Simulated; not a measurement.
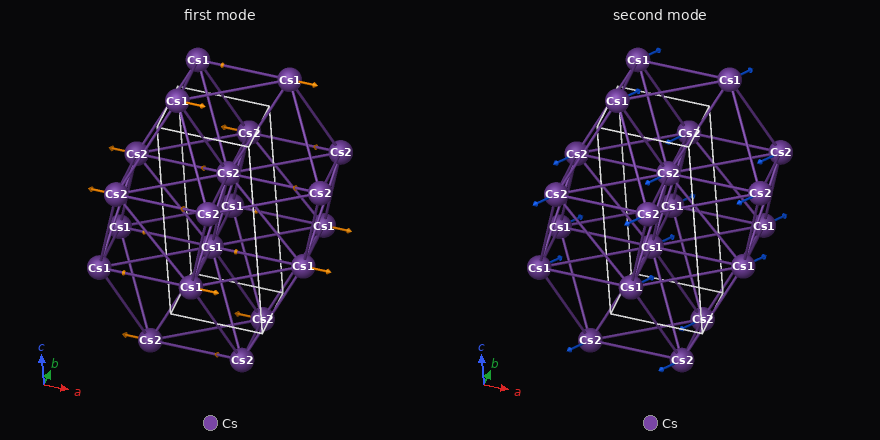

The system is Cs (P6_3/mmc, No. 194; 2 atoms in the cell); the picture shows the reference structure; its two panels give the patterns of the first and the second mode as arrows. The energy is mapped over two normal modes frozen in (zone-centre modes of the 2-atom cell of this scan). First axis: amplitude of mode 4 (14 cm⁻¹), largest displacement. Second axis: amplitude of mode 5 (14 cm⁻¹), largest displacement. Nothing is relaxed (the cell and all other modes fixed). Grid: 7 × 7 points; 28 points were computed and 21 follow by symmetry. Points are written as (first, second). Energies: meV per cell, counted from the lowest grid point. Level of theory: DFT PBEsol, scalar-relativistic, plane waves, PAW. Settings: cutoff 420 eV, k-mesh 12×12×6 in the order of the run's cell vectors, gaussian smearing 0.15 eV, no spin polarisation.

Its coordinates:

```
CELL_PARAMETERS angstrom
5.33880 0.00000 0.00000
-2.66940 4.62353 0.00000
0.00000 0.00000 8.84284
ATOMIC_POSITIONS crystal
Cs 0.33333 0.66667 0.25000
Cs 0.66667 0.33333 0.75000
```

Range: amplitude of mode 4 (14 cm⁻¹), largest displacement from −0.6 to 0.6 Å; amplitude of mode 5 (14 cm⁻¹), largest displacement from −0.6 to 0.6 Å.

Predict the map.

The lowest grid point is at (0.0 Å, 0.0 Å). No other kind of well shows on this grid. The highest grid point, (−0.6 Å, −0.6 Å), lies 71.1 meV above the lowest.

```csv
"second ↓, first →",−0.6,−0.4,−0.2,0.0,0.2,0.4,0.6
0.6,25.2,33.7,39.7,41.8,39.7,33.7,25.2
0.4,16.7,17.3,17.8,18.0,17.8,17.3,16.7
0.2,18.0,10.9,5.9,4.2,5.9,10.9,18.0
0.0,28.2,13.6,3.6,0.0,3.6,13.6,28.2
−0.2,43.6,22.7,8.2,3.0,8.2,22.7,43.6
−0.4,59.6,33.7,15.7,9.3,15.7,33.7,59.6
−0.6,71.1,42.1,21.9,14.7,21.9,42.1,71.1
```

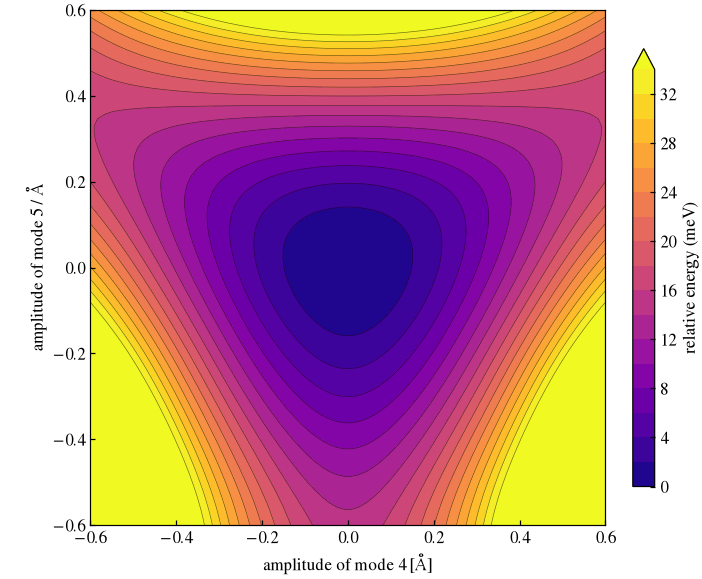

Drawn: filled contours, one colour for all values above the top of the scale. Between grid points the surface is interpolated.

The whole map (28 points run) took 16 min on 1 thread of Intel(R) Xeon(R) Platinum 8375C CPU @ 2.90GHz (Ice Lake), with other jobs on the host.
